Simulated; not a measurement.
# Geometry relaxation, with input and output: CuPt

System: CuPt (R-3m, 2 atoms in the cell).
Method: DFT PBEsol, scalar-relativistic, plane waves, PAW, no spin polarisation.

The structure derives from a Materials Project entry. It belongs to a series of runs on one base structure; here: volume × 1.03, shape and atoms relaxed.

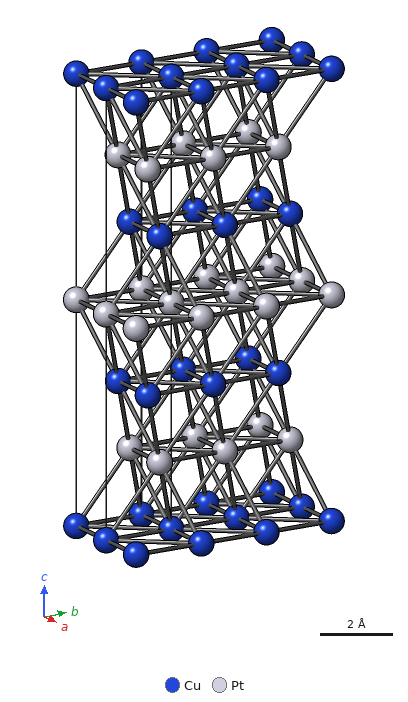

The starting structure (ball-and-stick view of the cell 3 times as large as that of the calculation, set on its symmetry axes, repeated 2 × 3 × 1, seen slightly off an axis).

Results in brief:

| quantity | value |
| --- | --- |
| outcome | converged |
| space group (tolerance 0.01 Å) | R-3m (166) |
| electrons treated | 37 |
| free energy | −18972.8783 eV |
| Fermi energy | 19.475 eV |
| gap on the k-point mesh | none (metallic) |
| pressure | −6.25 GPa |
| final volume | 27.61 Å³ |
| largest force (length of the vector) at the end | under 0.001 eV/Å |
| final cell | a = 4.568 Å, b = 4.568 Å, c = 4.568 Å, α = 34.74°, β = 34.74°, γ = 34.74° |
| hardware | 1 thread of AMD EPYC (Zen 3), 189 GiB of memory available, shared host |
| wall time | 2.5 min |
| peak memory | 0.63 GiB |

Notes:

Spin–orbit coupling is left out, which matters for Pt. The cell is under a tension of 6.2 GPa at this level, so it is not at its equilibrium volume.

Input file:
```yaml
crystal:
  lattice:
    - [1.3641717329, 0.7876049172, 4.2830861037]
    - [-1.3641717329, 0.7876049172, 4.2830861037]
    - [0.0, -1.5752098344, 4.2830861037]
  atoms:
    - { symbol: Cu, position: [0.0, 0.0, 0.0] }
    - { symbol: Pt, position: [0.5, 0.5, 0.5] }
basis:
  ecutwfc: 420
kpoints:
  mp_grid: { grid: [18, 18, 18] }
hamiltonian:
  xc: pbesol
scf:
  occupations: { method: gaussian, width: 0.1 }
output:
  forces: true
  stress: true
  eigenvalues: true
  write_density: true
  write_potential: true
  elf: true
  volumetric_format: npy
relax:
  adjacent_minimum: "off"
  f_tol: 0.01
  max_steps: 30
  cell: { stress_tol: 0.1, fix: [volume] }
```

Launch command:
```bash
dft run input.yaml --threads 1 --pin off --max-ram 2560MiB --backend cpu --events-out ev --progress --plain --runs-dir out
```

The program's output:
```
basis.fft_grid_basis auto: the FFT boxes are laid along the combinations [[1, -1, 0], [0, 1, 0], [0, -1, 1]] of the cell's own vectors, 2.728, 4.564 and 2.728 Å long. The dense box has 20×32×20 points. Along the cell's own vectors, as sized, it would have 32×32×32, 2.56 times as many. Of the 12 symmetry operations that the crystal satisfies within crystal.symmetry.tolerance (time reversal apart; of a slab, those that keep its plane) the dense box along the cell's own vectors carries 12, and the one as laid loses 8 of those. basis.fft_grid_basis: typed keeps the cell's own vectors: state it where this run's energies or levels are differenced outside the engine with another run's, or held beside a run that keeps those vectors. Those combinations have planes normal to reciprocal vector 3, as the cell's own vectors have. Each planar average written beside output.write_density, output.write_potential has a row for each plane of the box: 20. The volumetric files lie along those combinations, not along the cell's own vectors: a cube or XSF file states them, and fields.json those of NumPy files.
Engine: dft, x86_64-unknown-linux-gnu
Pseudopotentials: kind: paw
Pseudopotential: Cu, paw, valence charge 19, recommended cutoff 420 eV (normal), Cu.paw
Pseudopotential: Pt, paw, valence charge 18, recommended cutoff 420 eV (normal), Pt.paw
Functional definition: PBEsol
  exchange = pbesol_x
  correlation = pbesol_c
Crystal: 2 atoms, lattice volume = 27.611 Å³
Basis set: ecut = 420 eV, 537 PW (Γ), FFT grids on a1−a2, a2, −a2+a3, exchange–correlation on 40×64×40 points (8 copies of the dense FFT grid, shifted against one another)
Bands: 23, of which v1, the nominal top of the filled ones, is band 19 counted from 1 (18 counted from 0)
Symmetry: 12 space group operations
Space group: R-3m (ITA 166), of the structure as read, at distance tolerance 3.0e-5 Å
k-points: 580 of 5832
Non-local potential: Cu, projectors of the file, l = 0: 3, l = 1: 2, l = 2: 3, l = 3: 1
Non-local potential: Pt, projectors of the file, l = 0: 3, l = 1: 2, l = 2: 2, l = 3: 1
PAW form: soft (Blöchl's): semilocal exchange-correlation on the pseudo side does not see the compensation charge
PAW frozen core: Cu, regenerated for the run's functional, and the local potential with it (the file was generated under x = pbe(κ = 0.804, μ = 0.2195149727645171), c = pbe(β = 0.06672455060314922))
PAW frozen core: Pt, regenerated for the run's functional, and the local potential with it (the file was generated under x = pbe(κ = 0.804, μ = 0.2195149727645171), c = pbe(β = 0.06672455060314922))
PAW one-centre angular grid: Cu, 590 points (default); XC on 64 Gauss nodes
PAW one-centre angular grid: Pt, 590 points (default); XC on 64 Gauss nodes
Initial density: superposition of atomic densities (neutral atoms: chi_scale 0, normalization atom), corrected by the library's trained network
Initial wavefunctions: pseudopotential atomic-orbital guess
Functional: x = pbesol(κ = 0.804, μ = 0.12345679012345678), c = pbesol(β = 0.046)
SCF iter   1: F=—  HF=-18972.887622 eV  |F-HF|=—  |Δ(HF+E_count)|=         —  Δρ=1.33e-2  dr2=3.69e-2  ethr=1.77e-3  ⟨swp⟩=5.0  Hψ=50582  notcnv=0
preconditioner: auto → Kerker (q_TF=auto, 2.865 Å⁻¹)  [metal: Δε(μ)=0.004 eV  Ē_g=10.515 eV  σ=0.100 eV  W_gap=0.02  n_scr=14 (ndim 8)  ℏωp=32.4 eV  f_vac=0.000  D(μ)=1.52/eV (n_scr^D=16)]
SCF iter   2: F=—  HF=-18972.880300 eV  |F-HF|=—  |Δ(HF+E_count)|=   7.32e-3  Δρ=4.47e-3  dr2=1.00e-2  ethr=9.98e-5  ⟨swp⟩=2.1  Hψ=23793  notcnv=0  defer=108
SCF iter   3: F=—  HF=-18972.878821 eV  |F-HF|=—  |Δ(HF+E_count)|=   1.48e-3  Δρ=2.11e-3  dr2=2.28e-3  ethr=2.71e-5  ⟨swp⟩=1.0  Hψ=13108  notcnv=0  defer=108
SCF iter   4: F=—  HF=-18972.878309 eV  |F-HF|=—  |Δ(HF+E_count)|=   5.12e-4  Δρ=7.11e-4  dr2=2.94e-4  ethr=6.16e-6  ⟨swp⟩=2.1  Hψ=18435  notcnv=0  defer=108
SCF iter   5: F=—  HF=-18972.878231 eV  |F-HF|=—  |Δ(HF+E_count)|=   7.77e-5  Δρ=2.76e-4  dr2=3.78e-5  ethr=7.95e-7  ⟨swp⟩=2.1  Hψ=19323  notcnv=0  defer=108
SCF iter   6: F=—  HF=-18972.878225 eV  |F-HF|=—  |Δ(HF+E_count)|=   6.83e-6  Δρ=3.48e-5  dr2=3.75e-7  ethr=1.02e-7  ⟨swp⟩=1.9  Hψ=17254  notcnv=0  defer=108
SCF iter   7: F=-18972.878224 eV  HF=-18972.878225 eV  |F-HF|=3.75e-8  |Δ(HF+E_count)|=   1.31e-8  Δρ=2.01e-5  dr2=6.32e-8  ethr=2.70e-10  ⟨swp⟩=9.8  Hψ=93673  notcnv=0
SCF 1 converged in 7 iterations: F = -18972.878224 eV  dr2 = 6.32e-8
  Residual-converged pass: ⟨swp⟩=1.0  Hψ=15664  notcnv=0  max |occ|·‖R‖ = 7.1e-9 eV (tolerance 1.0e-8 eV)  dr2=6.32e-8  dr2_onsite=1.67e-8  max |Δocc| = 8.2e-11
  greatest PAW one-centre occupation: 1.000 electrons in one spin orbital (limit 2), on the Cu atom at site 0 (counted from 0), in its partial waves of l = 0
relax step   1: F+E_penalty+E_count = -18972.87822449 eV  Δ(F+E_penalty+E_count) = +0.000e0 eV  max|allowed force component| = 4.871e-29 eV/Å  Δτ_max = 0.0000 Å  P = -6.262 GPa  Ω = 27.611 Å³  fix = [volume]  reactions: volume -6.262 GPa  (7 SCF iters, dr2 threshold 1.00e-7 eV, accepted)
Initial density: handed on by an earlier stage of this run
Initial wavefunctions: those handed on with the density
iter 1 solved again at ethr=4.71e-8 eV; its pass at ethr=3.10e-3 eV (dr2=1.74e-5 eV) is discarded
SCF iter   1: F=—  HF=-18972.878275 eV  |F-HF|=—  |Δ(HF+E_count)|=         —  Δρ=2.19e-4  dr2=8.02e-6  ethr=4.71e-8  ⟨swp⟩=2.9  Hψ=63647  notcnv=0
preconditioner: auto → Kerker (q_TF=auto, 2.865 Å⁻¹)  [metal: Δε(μ)=0.002 eV  Ē_g=10.575 eV  σ=0.100 eV  W_gap=0.01  n_scr=14 (ndim 8)  ℏωp=32.4 eV  f_vac=0.000  D(μ)=1.46/eV (n_scr^D=16)]
SCF iter   2: F=—  HF=-18972.878274 eV  |F-HF|=—  |Δ(HF+E_count)|=   1.02e-6  Δρ=9.77e-5  dr2=1.97e-6  ethr=2.17e-8  ⟨swp⟩=1.0  Hψ=13340  notcnv=0
SCF iter   3: F=—  HF=-18972.878273 eV  |F-HF|=—  |Δ(HF+E_count)|=   3.60e-7  Δρ=4.44e-5  dr2=6.14e-7  ethr=5.34e-9  ⟨swp⟩=2.5  Hψ=21237  notcnv=0
iter 4 did not close the SCF: its close was put off for the readings that it lacked (scf_convergence_deferred on its scf_iter line)
SCF iter   4: F=-18972.878273 eV  HF=-18972.878273 eV  |F-HF|=6.51e-8  |Δ(HF+E_count)|=   7.98e-8  Δρ=1.24e-5  dr2=8.22e-8  ethr=1.66e-9  ⟨swp⟩=1.4  Hψ=15605  notcnv=0
iter 5 did not close the SCF: its close was put off for the readings that it lacked (scf_convergence_deferred on its scf_iter line)
SCF iter   5: F=-18972.878273 eV  HF=-18972.878273 eV  |F-HF|=3.12e-9  |Δ(HF+E_count)|=   1.66e-8  Δρ=3.15e-6  dr2=4.60e-9  ethr=2.22e-10  ⟨swp⟩=2.3  Hψ=19580  notcnv=0
SCF iter   6: F=-18972.878273 eV  HF=-18972.878273 eV  |F-HF|=1.49e-10  |Δ(HF+E_count)|=   1.13e-9  Δρ=8.63e-7  dr2=2.49e-10  ethr=1.24e-11  ⟨swp⟩=5.0  Hψ=72077  notcnv=0
SCF 2 converged in 6 iterations: F = -18972.878273 eV  dr2 = 2.49e-10
relax step   2: F+E_penalty+E_count = -18972.87827313 eV  Δ(F+E_penalty+E_count) = -4.864e-5 eV  max|allowed force component| = 8.730e-29 eV/Å  Δτ_max = 0.0000 Å  P = -6.248 GPa  Ω = 27.611 Å³  energy of the carried Pulay correction = +7.874e-7 eV  fix = [volume]  reactions: volume -6.248 GPa  (6 SCF iters, dr2 threshold 1.83e-7 eV, accepted)
Initial wavefunctions: pseudopotential atomic-orbital guess (no wavefunctions were taken with the density)
iter 1 solved again at ethr=7.41e-9 eV; its pass at ethr=3.10e-3 eV (dr2=2.74e-6 eV) is discarded
SCF iter   1: F=—  HF=-18972.878271 eV  |F-HF|=—  |Δ(HF+E_count)|=         —  Δρ=2.75e-6  dr2=5.46e-10  ethr=7.41e-9  ⟨swp⟩=3.9  Hψ=92750  notcnv=0
preconditioner: auto → Kerker (q_TF=auto, 2.865 Å⁻¹)  [metal: Δε(μ)=0.003 eV  Ē_g=10.575 eV  σ=0.100 eV  W_gap=0.02  n_scr=14 (ndim 8)  ℏωp=32.4 eV  f_vac=0.000  D(μ)=1.46/eV (n_scr^D=16)]
SCF iter   2: F=—  HF=-18972.878271 eV  |F-HF|=—  |Δ(HF+E_count)|=   4.61e-8  Δρ=1.77e-6  dr2=5.08e-10  ethr=1.48e-12  ⟨swp⟩=3.0  Hψ=29228  notcnv=0
SCF iter   3: F=—  HF=-18972.878271 eV  |F-HF|=—  |Δ(HF+E_count)|=  1.82e-11  Δρ=8.40e-7  dr2=2.03e-10  ethr=1.37e-12  ⟨swp⟩=1.0  Hψ=13340  notcnv=0
iter 4 did not close the SCF: its close was put off for the readings that it lacked (scf_convergence_deferred on its scf_iter line)
SCF iter   4: F=-18972.878271 eV  HF=-18972.878271 eV  |F-HF|=3.64e-11  |Δ(HF+E_count)|=  1.09e-11  Δρ=4.46e-7  dr2=3.10e-11  ethr=1.00e-12  ⟨swp⟩=1.0  Hψ=13350  notcnv=0
iter 5 did not close the SCF: its close was put off for the readings that it lacked (scf_convergence_deferred on its scf_iter line)
SCF iter   5: F=-18972.878271 eV  HF=-18972.878271 eV  |F-HF|=1.46e-11  |Δ(HF+E_count)|=  3.64e-12  Δρ=1.29e-7  dr2=1.31e-11  ethr=1.00e-12  ⟨swp⟩=1.0  Hψ=13340  notcnv=0
iter 6 did not close the SCF: its close was put off for the readings that it lacked (scf_convergence_deferred on its scf_iter line)
SCF iter   6: F=-18972.878271 eV  HF=-18972.878271 eV  |F-HF|=3.64e-12  |Δ(HF+E_count)|=  3.64e-12  Δρ=9.79e-8  dr2=3.69e-12  ethr=1.00e-12  ⟨swp⟩=1.0  Hψ=13340  notcnv=0
iter 7 did not close the SCF: its close was put off for the readings that it lacked (scf_convergence_deferred on its scf_iter line)
SCF iter   7: F=-18972.878271 eV  HF=-18972.878271 eV  |F-HF|=1.82e-11  |Δ(HF+E_count)|=  1.46e-11  Δρ=3.16e-8  dr2=4.45e-13  ethr=1.00e-12  ⟨swp⟩=1.0  Hψ=13340  notcnv=0
SCF iter   8: F=-18972.878271 eV  HF=-18972.878271 eV  |F-HF|=0.00e0  |Δ(HF+E_count)|=  1.09e-11  Δρ=1.17e-8  dr2=3.30e-14  ethr=1.00e-12  ⟨swp⟩=3.0  Hψ=45231  notcnv=0
SCF 3 converged in 8 iterations: F = -18972.878271 eV  dr2 = 3.30e-14
relax step   3: F+E_penalty+E_count = -18972.87827077 eV  Δ(F+E_penalty+E_count) = +2.365e-6 eV  max|allowed force component| = 1.788e-29 eV/Å  Δτ_max = 0.0000 Å  P = -6.247 GPa  Ω = 27.611 Å³  fix = [volume]  reactions: volume -6.247 GPa  stress off target by 7.96e-2 GPa on what of the cell is left free  SCF on the basis re-selected at this cell (its energy is not comparable with the rows above)  (8 SCF iters)
```

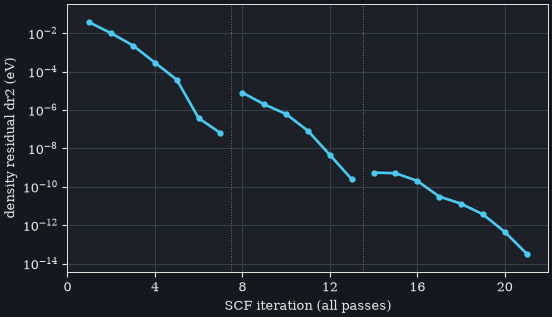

Convergence of the self-consistent field: density residual dr2 against the SCF iteration. The dotted lines part the SCF passes of the relaxation: geometry steps, rejected trials and re-solves on a re-selected basis. The passes take 7, 6 and 8 iterations.

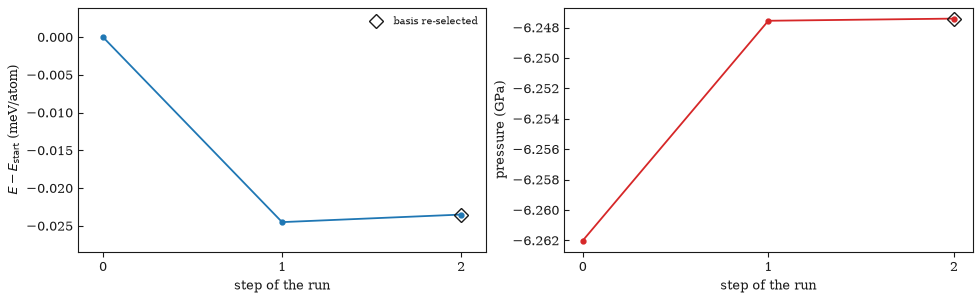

Progress of the relaxation, step by step (the first geometry is step 0 here and step 1 in the log). No atom moves by more than 0.005 Å relative to the cell. The space group stays R-3m (No. 166). After 1 geometry step the energy has fallen by next to nothing (0.0 meV per atom). All forces vanish by symmetry, so only the cell relaxes. Pressure: −6.26 GPa at the start and −6.25 GPa at the end. A last SCF at the same geometry on a re-selected plane-wave basis shifts the energy by +0.0 meV per atom.

```
basis re-selected at this cell: Δ(F+E_penalty+E_count) = +2.365e-6 eV, ΔP = +0.000 GPa vs the last step (what re-selecting the basis moved, of the pressure what is left beyond the Pulay correction that the steps carried, after the strain that the cell walked since its last selection, with what the two solves' SCF thresholds leave and, on support functions, any second-order correction that the steps lacked; it is no measure of the basis error at this ecutwfc). This SCF's stress stands 7.96e-2 GPa from its target on what of the cell is left free (relax.cell.stress_tol is 1.00e-1 GPa) and its largest allowed force component is 1.79e-29 eV/Å (relax.f_tol is 1.00e-2 eV/Å): within both
SCF converged after 8 iterations
Free energy (F): -18972.878271 eV
Harris-Foulkes:  -18972.878271 eV  (|F-HF|=0.00e0)
Internal energy: -18972.870979 eV  (E = F + TS)
E sigma→0 (E₀):  -18972.874625 eV
Entropy (-TS):   -0.007292 eV (-3.646 meV/atom)
Fermi energy:    19.475386 eV
--- Per-component energies (eV) ---
  E_band       = -493.960268
  E_kinetic    = 937.684839
  E_local      = -5693.767105  (includes V_loc(G=0)·N_el)
  E_nonlocal   = 597.631366
  E_hartree    = 2413.814913
  E_xc         = -348.936307
  E_vxc        = -417.222820  (∫ρ·V_xc dr)
  E_paw        = -10945.563338  (= ΣΔE_a)
  E_vpaw       = -745.916828  (= ΣTr[D̂ρ^β])
  E_aug_tail   = 0.000443  (compensation charges beyond the density's cutoff)
  E_ewald      = -5934.228972
  E_core_change = 0.493183  (= ΣΔE_core)
  E_smearing   = -0.007292  (= −TS)
  E_closure    = -0.000000  (closes the sum)
  Σ components = -18972.878271   (vs F -18972.878271, Δ=0.00e0)
--- Forces (eV/Å), atoms counted from 1 ---
  atom   1  Cu    -0.00000000     0.00000000    -0.00000000
  atom   2  Pt     0.00000000     0.00000000     0.00000000
  max |Σ_I F_I| component: 3.16e-29 eV/Å
--- Stress (GPa, compression-positive) ---
       -6.287205       0.000000       0.000000
        0.000000      -6.287205      -0.000000
        0.000000      -0.000000      -6.167825
  P = ⅓ Tr σ = -6.2474 GPa (-62.474 kbar)
--- Band table (eV; the first three rows and the last of 580) ---
  k-point 0: bands = ["-92.2650", "-78.9063", "-49.8284", "-49.7636", "-49.7636", "-32.9472", "-32.9455", "-32.9455", "9.8499", "13.3142", "15.8494", "15.8494", "16.7745", "16.7745", "16.9099", "17.7776", "17.7776", "19.1339", "19.1339", "19.2804", "25.1243", "34.8310", "37.9059"]
  k-point 1: bands = ["-92.2649", "-78.9055", "-49.8283", "-49.7648", "-49.7639", "-32.9588", "-32.9487", "-32.9455", "9.9625", "13.3936", "15.7880", "15.9280", "16.7223", "16.7954", "16.9292", "17.7425", "17.7884", "18.3627", "19.1023", "20.1449", "25.1521", "34.9859", "37.2222"]
  k-point 2: bands = ["-92.2646", "-78.9030", "-49.8279", "-49.7681", "-49.7648", "-32.9973", "-32.9581", "-32.9407", "10.2924", "13.6214", "15.6237", "16.1533", "16.5447", "16.8579", "16.9845", "17.5805", "17.7528", "17.8253", "19.0114", "21.1098", "25.2581", "34.9452", "36.0090"]
  k-point 579: bands = ["-92.2650", "-78.9064", "-49.8281", "-49.7636", "-49.7636", "-32.9495", "-32.9455", "-32.9455", "11.1377", "13.0981", "15.6919", "16.0802", "16.0802", "16.7725", "17.1392", "17.1392", "17.6418", "17.6418", "18.4645", "18.4645", "31.6782", "34.8321", "35.2603"]
--- Relaxed structure (2 steps of the walk, 2 accepted, 1 SCFs on fresh bases) ---
  F+E_penalty+E_count = -18972.87827077 eV   max|allowed force component| = 1.788e-29 eV/Å   (the final SCF, on the basis selected at the relaxed cell)
  cell:  # Å, volume = 27.6112 Å³
    - [1.363452652219112, 0.7871897557860129, 4.287605067505293]
    - [-1.363452652219112, 0.7871897557860129, 4.287605067505293]
    - [-1.7044356889965572e-33, -1.5743795115720265, 4.287605067505293]
  atoms:
    - { symbol: Cu, position: [3.949109122266635e-35, -3.109862625762867e-35, -8.981415661396534e-37] }
    - { symbol: Pt, position: [0.5, 0.5, 0.49999999999999994] }
```

Trajectory as extended XYZ (Å, eV, eV/Å), 3 frames, from step=1 to step=3:
```
2
Lattice="1.3642 0.7876 4.2831 -1.3642 0.7876 4.2831 0.0000 -1.5752 4.2831" Properties=species:S:1:pos:R:3:forces:R:3 step=1 energy=-18972.87822 pressure_GPa=-6.26
Cu    0.0000    0.0000    0.0000    0.0000   0.0000   0.0000
Pt    0.0000    0.0000    6.4246    0.0000   0.0000   0.0000
2
Lattice="1.3635 0.7872 4.2876 -1.3635 0.7872 4.2876 0.0000 -1.5744 4.2876" Properties=species:S:1:pos:R:3:forces:R:3 step=2 energy=-18972.87827 pressure_GPa=-6.25
Cu    0.0000    0.0000    0.0000    0.0000   0.0000   0.0000
Pt    0.0000    0.0000    6.4314    0.0000   0.0000   0.0000
2
Lattice="1.3635 0.7872 4.2876 -1.3635 0.7872 4.2876 0.0000 -1.5744 4.2876" Properties=species:S:1:pos:R:3:forces:R:3 step=3 energy=-18972.87827 pressure_GPa=-6.25
Cu    0.0000    0.0000    0.0000    0.0000   0.0000   0.0000
Pt    0.0000    0.0000    6.4314    0.0000   0.0000   0.0000
```

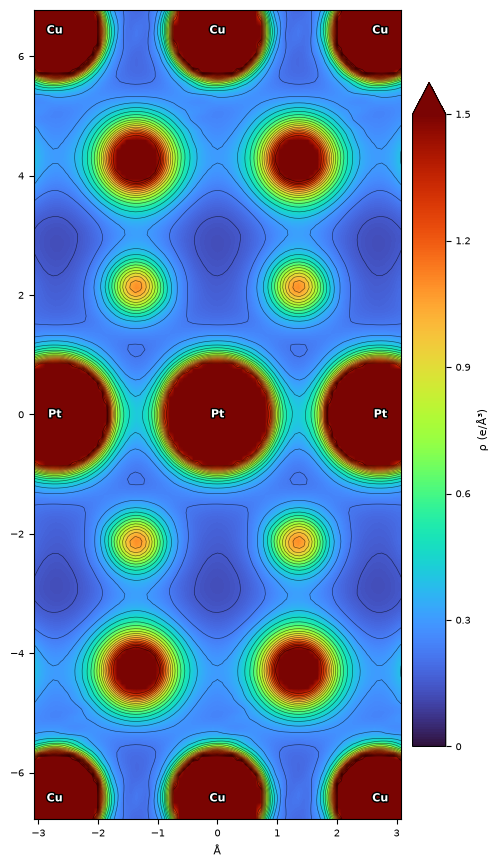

Valence pseudo-density on the (100) plane of the conventional cell. Cu–Cu (2.73 Å): ρ is about 0.22 e/Å³ halfway. Pt–Pt (2.73 Å): ρ at the midpoint is about 0.41 e/Å³. Away from the nuclei the density in this plane falls to 0.13 e/Å³ at its lowest. The fields are those of the smooth PAW valence density.
